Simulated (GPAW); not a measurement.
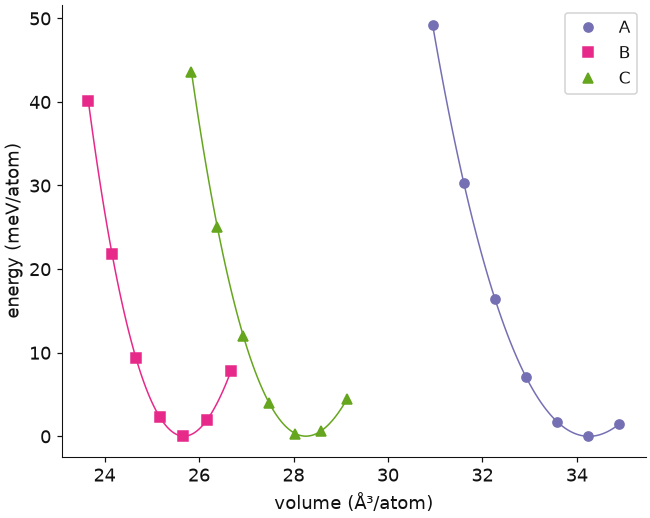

The figure shows the energy against volume, with one curve for each compound, for CdTe, InAs and InP (all in space group F-43m (No. 216)). The labels are replaced by letters.

Computed with GPAW 26.7.0: PAW DFT in plane waves, on a grid or in atomic orbitals, no spin polarisation; energies at scaled volumes of the given cell, shape and fractions fixed, counted from the fit's minimum, third-order Birch-Murnaghan fit. Level: MS2.

```
       setting                                 value
        k mesh                                 6×6×6
   occupations                           Fermi–Dirac
smearing width                               0.05 eV
    potentials  GPAW PAW data sets (gpaw data 1.2.1)
   wave cutoff                                600 eV
```

> Which letter stands for which compound?

A: CdTe; B: InP; C: InAs.

Note: the fit and the printed pressures may not fully agree, or the minimum may lie near the end of the range.

Cost: 3 timed runs behind this (MS2 equation of state; inputs of 2 atoms) took 5.1 to 7.6 min of wall time each, on one thread of Arm Neoverse V1. The hosts were shared, so the times are rough.
